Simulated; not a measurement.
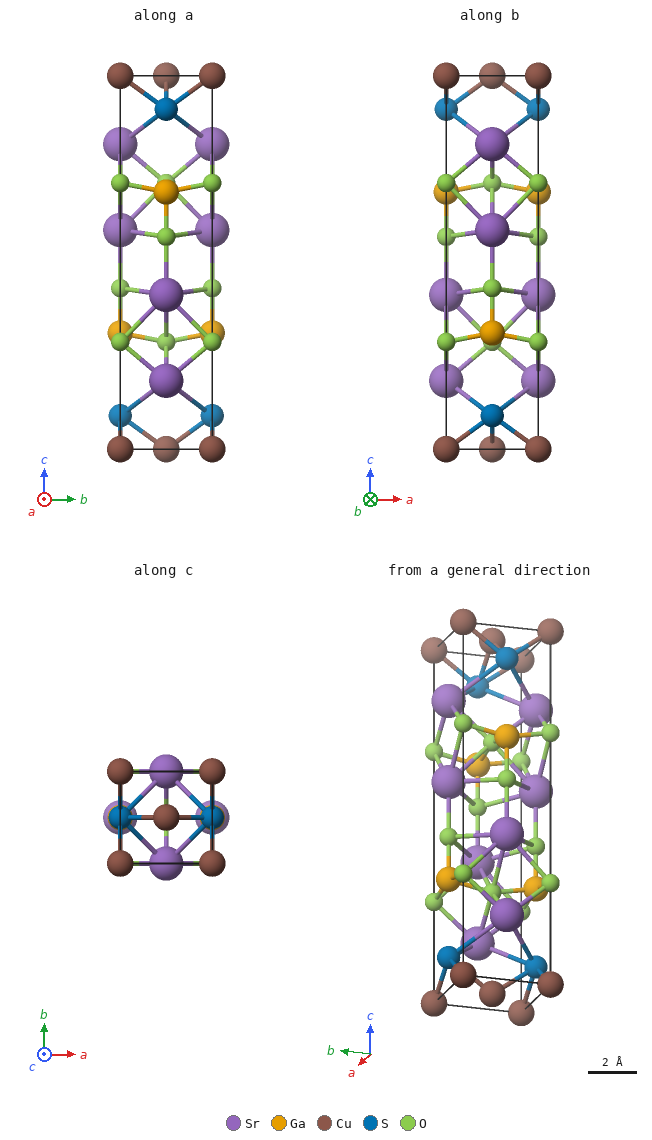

A ball-and-stick rendering, viewed along the a axis, along the b axis, along the c axis and from a general direction. The conventional unit cell is drawn as a box.

Contacts drawn as bonds: Cu–S up to 3.04 Å, Ga–O up to 2.44 Å, O–Sr up to 3.22 Å, S–Sr up to 3.90 Å (cut-off distances).

Q: Which compound is drawn?

A: Sr2GaCuSO3. The cell holds 4 Sr, 2 Ga, 2 Cu, 2 S, 6 O, counting shared atoms by their share.

Q: Identify the Bravais lattice.

A: Primitive tetragonal.

Q: State the space group and its number.

A: P4/nmm (No. 129).

Q: What is the topology of the bonding, in broad terms?

A: With all bonds counted the structure is a three-dimensional framework. Leaving out the bonds to Sr, what remains is GaO3 and CuS layers parallel to (001).

Starting structure: a structure listed in the Materials Project. Earlier steps of the study may have refined or changed the cell and positions. A calculation with the program used it as input.

Cost: the run behind this (16 atoms in its input) took 26 s (wall time) on one thread of AMD EPYC 9R14 (Zen 4), with a peak memory of 0.75 GiB. The host was shared, and the program was a development build.
